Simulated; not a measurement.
## FeS2: single-point calculation (part 1 of 3)

The run: single-point calculation of FeS2 (6 atoms in the cell). Method and program: DFT PBE+U, spin-orbit coupling, plane waves, PAW, Ueff = 4 eV on Fe atom 1 d; Ueff = 4 eV on Fe atom 2 d.

The structure derives from an entry of the Crystallography Open Database. It belongs to a series of runs on one base structure; here: canted directions held. Figures and captions count atoms from 1; the log counts them from 0 in places.

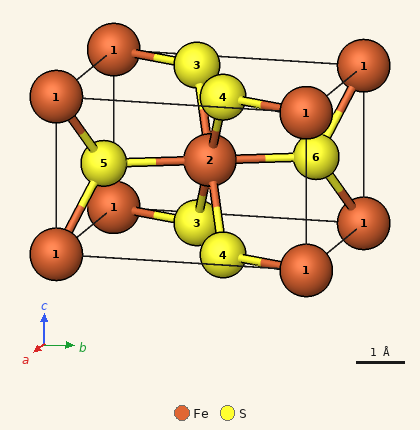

Fig. 1: The input geometry (ball-and-stick view of the cell of the calculation, seen slightly off an axis; atoms are numbered from 1 in the order of the input). Near neighbours in the crystal (not all of them lie inside the picture): Fe has 6 S at 2.24 to 2.25 Å; S has 3 Fe at 2.24 to 2.25 Å and 1 S at 2.21 Å.

Results in brief:

| quantity | value |
| --- | --- |
| outcome | converged |
| space group (tolerance 0.01 Å) | Pnnm (58) |
| electrons treated | 56 |
| free energy | −12565.7126 eV |
| Fermi energy | 13.320 eV |
| gap on the k-point mesh | none (metallic) |
| net moment of the cell | 3.81 μB |
| integrated absolute moment | 4.70 μB |
| pressure | 20.88 GPa |
| largest force (length of the vector) | 1.530 eV/Å |
| hardware | 4 threads of Arm Neoverse V1, 24 GiB of memory available, shared host |
| wall time | 2.6 min (CPU time 10 min) |
| peak memory | 1.3 GiB |

Remarks:

Notes on the run: the typed occupations were not kept; the SCF threshold is looser than advised for the printed stress. The cell is under a pressure of 21 GPa at this level, so it is not at its equilibrium volume.

Input:
```yaml
crystal:
  lattice:
    - [4.44459993, 0.0, 0.0]
    - [0.0, 5.42459991, 0.0]
    - [0.0, 0.0, 3.38639995]
  atoms:
    - { symbol: Fe, position: [0.0, 0.0, 0.0], spin: 4.0, spin_axis: [0.0, 0.0, 1.0] }
    - { symbol: Fe, position: [0.5, 0.5, 0.5], spin: 4.0, spin_axis: [0.5, 0.0, 0.866025] }
    - { symbol: S, position: [0.2004, 0.3787, 0.0] }
    - { symbol: S, position: [0.7996, 0.6213, 0.0] }
    - { symbol: S, position: [0.7004, 0.1213, 0.5] }
    - { symbol: S, position: [0.2996, 0.8787, 0.5] }
basis:
  ecutwfc: 420
  ecutrho_ratio: 4
kpoints:
  mp_grid: { grid: [4, 4, 6] }
hamiltonian:
  xc: pbe
  hubbard:
    sites:
      - { site: 0, l: d, u_eff: 4.0, starting_ns: [{ occupation_matrix: s0 }] }
      - { site: 1, l: d, u_eff: 4.0, starting_ns: [{ occupation_matrix: s1 }] }
    occupation_matrices:
      s0:
        spinor_matrix:
          - [[0.71715, 0.0], [0.0, 0.0], [0.0, 0.0], [-0.31215, 0.0], [0.28079, 0.0], [0.0, 0.0], [0.0, 0.0], [0.0, 0.0], [0.0, 0.0], [0.0, 0.0]]
          - [[0.0, 0.0], [0.97, 0.0], [0.0, 0.0], [0.0, 0.0], [0.0, 0.0], [0.0, 0.0], [0.0, 0.0], [0.0, 0.0], [0.0, 0.0], [0.0, 0.0]]
          - [[0.0, 0.0], [0.0, 0.0], [0.97, 0.0], [0.0, 0.0], [0.0, 0.0], [0.0, 0.0], [0.0, 0.0], [0.0, 0.0], [0.0, 0.0], [0.0, 0.0]]
          - [[-0.31215, 0.0], [0.0, 0.0], [0.0, 0.0], [0.58466, 0.0], [0.34663, 0.0], [0.0, 0.0], [0.0, 0.0], [0.0, 0.0], [0.0, 0.0], [0.0, 0.0]]
          - [[0.28079, 0.0], [0.0, 0.0], [0.0, 0.0], [0.34663, 0.0], [0.6582, 0.0], [0.0, 0.0], [0.0, 0.0], [0.0, 0.0], [0.0, 0.0], [0.0, 0.0]]
          - [[0.0, 0.0], [0.0, 0.0], [0.0, 0.0], [0.0, 0.0], [0.0, 0.0], [0.02, 0.0], [0.0, 0.0], [0.0, 0.0], [0.0, 0.0], [0.0, 0.0]]
          - [[0.0, 0.0], [0.0, 0.0], [0.0, 0.0], [0.0, 0.0], [0.0, 0.0], [0.0, 0.0], [0.02, 0.0], [0.0, 0.0], [0.0, 0.0], [0.0, 0.0]]
          - [[0.0, 0.0], [0.0, 0.0], [0.0, 0.0], [0.0, 0.0], [0.0, 0.0], [0.0, 0.0], [0.0, 0.0], [0.02, 0.0], [0.0, 0.0], [0.0, 0.0]]
          - [[0.0, 0.0], [0.0, 0.0], [0.0, 0.0], [0.0, 0.0], [0.0, 0.0], [0.0, 0.0], [0.0, 0.0], [0.0, 0.0], [0.02, 0.0], [0.0, 0.0]]
          - [[0.0, 0.0], [0.0, 0.0], [0.0, 0.0], [0.0, 0.0], [0.0, 0.0], [0.0, 0.0], [0.0, 0.0], [0.0, 0.0], [0.0, 0.0], [0.02, 0.0]]
      s1:
        spinor_matrix:
          - [[0.67045, 0.0], [0.0, 0.0], [0.0, 0.0], [-0.29124, 0.0], [-0.26198, 0.0], [0.17429, 0.0], [0.0, 0.0], [0.0, 0.0], [-0.07804, 0.0], [-0.0702, 0.0]]
          - [[0.0, 0.0], [0.90636, 0.0], [0.0, 0.0], [0.0, 0.0], [0.0, 0.0], [0.0, 0.0], [0.2375, 0.0], [0.0, 0.0], [0.0, 0.0], [0.0, 0.0]]
          - [[0.0, 0.0], [0.0, 0.0], [0.90636, 0.0], [0.0, 0.0], [0.0, 0.0], [0.0, 0.0], [0.0, 0.0], [0.2375, 0.0], [0.0, 0.0], [0.0, 0.0]]
          - [[-0.29124, 0.0], [0.0, 0.0], [0.0, 0.0], [0.54683, 0.0], [-0.32341, 0.0], [-0.07804, 0.0], [0.0, 0.0], [0.0, 0.0], [0.14116, 0.0], [-0.08666, 0.0]]
          - [[-0.26198, 0.0], [0.0, 0.0], [0.0, 0.0], [-0.32341, 0.0], [0.61545, 0.0], [-0.0702, 0.0], [0.0, 0.0], [0.0, 0.0], [-0.08666, 0.0], [0.15955, 0.0]]
          - [[0.17429, 0.0], [0.0, 0.0], [0.0, 0.0], [-0.07804, 0.0], [-0.0702, 0.0], [0.0667, 0.0], [0.0, 0.0], [0.0, 0.0], [-0.02091, 0.0], [-0.01881, 0.0]]
          - [[0.0, 0.0], [0.2375, 0.0], [0.0, 0.0], [0.0, 0.0], [0.0, 0.0], [0.0, 0.0], [0.08364, 0.0], [0.0, 0.0], [0.0, 0.0], [0.0, 0.0]]
          - [[0.0, 0.0], [0.0, 0.0], [0.2375, 0.0], [0.0, 0.0], [0.0, 0.0], [0.0, 0.0], [0.0, 0.0], [0.08364, 0.0], [0.0, 0.0], [0.0, 0.0]]
          - [[-0.07804, 0.0], [0.0, 0.0], [0.0, 0.0], [0.14116, 0.0], [-0.08666, 0.0], [-0.02091, 0.0], [0.0, 0.0], [0.0, 0.0], [0.05782, 0.0], [-0.02322, 0.0]]
          - [[-0.0702, 0.0], [0.0, 0.0], [0.0, 0.0], [-0.08666, 0.0], [0.15955, 0.0], [-0.01881, 0.0], [0.0, 0.0], [0.0, 0.0], [-0.02322, 0.0], [0.06275, 0.0]]
    ns_hold: { iters: 8 }
scf:
  occupations: { method: gaussian, width: 0.05 }
  lower_state_search: "off"
  max_iter: 150
output:
  forces: true
  stress: true
  eigenvalues: true
  populations: true
  hubbard: { sites: [{ site: 0, l: d }, { site: 1, l: d }] }
  write_density: true
  write_potential: true
  elf: true
  volumetric_format: npy
magnetization:
  noncollinear: true
  spin_orbit: true
  spin_locking: { lock_directions: true }
```

Launch command:
```bash
dft run input.yaml --threads 4 --pin off --max-ram 6144MiB --backend cpu --events-out ev --progress --plain --runs-dir out
```

Output:
```
Warning: output.stress: scf.convergence.dr2_threshold = 1e-7 eV (the SCF's general default) is looser than the 6e-10 eV advised for a printed stress (1e-10 eV for each atom of the cell: 6). What an SCF threshold leaves in a stress goes as its square root, and in the free energy as the threshold itself, and one threshold admits the most on a small cell: of the crystals measured, under no hybrid functional and no lock of the moments, on runs that ended without the residual-converged pass, on stresses that held no estimate of that error, the worst erred by over 100 MPa in a component at 1e-7 eV an atom and by under 5 at 1e-10. Set scf.convergence.dr2_threshold to 6e-10 eV or tighter. The threshold is an SCF's pass mark: one that does not reach it within its budget of iterations ends unconverged, or closes short of it on a stop that the run arms, and scf.convergence.dr2_threshold's page says what that costs each kind of run
Warning: output.stress: the lock of the moments that magnetization.spin_locking holds to the close lets an SCF meet its threshold on dr2 anywhere within the lock's freeze window, and the stress can move with the moments there: no threshold on dr2 bounds that. The window is the square root of the freeze energy over magnetization.spin_locking.lambda. Set magnetization.spin_locking.freeze_energy_tol to 1e-7 of magnetization.spin_locking.lambda or tighter (1e-7 eV at magnetization.spin_locking.lambda's default), and hold the SCF's own gates tight with it: the threshold on dr2 and, on a non-collinear run, whose gate on the magnetisation can be let go, scf.convergence.magnetization_residual_energy_tol, under 2e-7 eV over the cell's volume in cubic angstroms (a run under these bars is not thereby shown to hold its stress)
Fe: projections on atomic orbitals take those of the free atom [Ne] 3s2 3p6 3d6 4s2, of charge +0.00 (hamiltonian.pseudopotentials.projection_atoms); the dataset's partial waves leave at most 1.4e-9 of an orbital's norm unspanned inside its sphere
S: projections on atomic orbitals take those of the free atom [Ne] 3s2 3p4, of charge +0.00 (hamiltonian.pseudopotentials.projection_atoms); the dataset's partial waves leave at most 1.5e-11 of an orbital's norm unspanned inside its sphere
Engine: dft, aarch64-unknown-linux-gnu
Pseudopotentials: kind: paw_fr
Pseudopotential: Fe, paw_fr, valence charge 16, recommended cutoff 420 eV (normal), Fe.paw#standard-fr
Pseudopotential: S, paw_fr, valence charge 6, recommended cutoff 420 eV (normal), S.paw#standard-fr
Functional definition: PBE
  parameter kappa = 0.804
  parameter beta = 0.06672455060314922
  exchange = pbe_x(kappa = kappa, mu = beta*pi^2/3)
  correlation = pbe_c(beta = beta)
Crystal: 6 atoms, lattice volume = 81.647 Å³
Basis set: ecut = 420 eV, 1607 PW (Γ), exchange–correlation on 60×80×48 points (8 copies of the dense FFT grid, shifted against one another)
Bands: 68, of which v1, the nominal top of the filled ones, is band 56 counted from 1 (55 counted from 0)
Symmetry: 2 space group operations
Magnetic group: BNS 2.4 (UNI 4), of the structure as read, at distance tolerance 4.3e-5 Å
k-points: 52 of 96
Projection manifold: j_resolved (fully-relativistic pseudo-atomic orbitals)
Non-local potential: Fe, projectors of the file, l = 0: 3, l = 1: 4, l = 2: 6, l = 3: 2
Non-local potential: S, projectors of the file, l = 0: 2, l = 1: 4, l = 2: 4
PAW form: soft (Blöchl's): semilocal exchange-correlation on the pseudo side does not see the compensation charge
PAW one-centre angular grid: Fe, 590 points (default); XC on 64 Gauss nodes
PAW one-centre angular grid: S, 110 points (default); XC on 64 Gauss nodes
Initial density: superposition of atomic densities (chi_scale 0.1, normalization cell, long waves kept (reshape's long-wave potential 0.00 eV rms))
Starting moments: Σ|m| = 8 μB on 2 of 6 sites
Initial wavefunctions: pseudopotential atomic-orbital guess
Functional: x = pbe(κ = 0.804, μ = 0.2195149727645171), c = pbe(β = 0.06672455060314922)
```
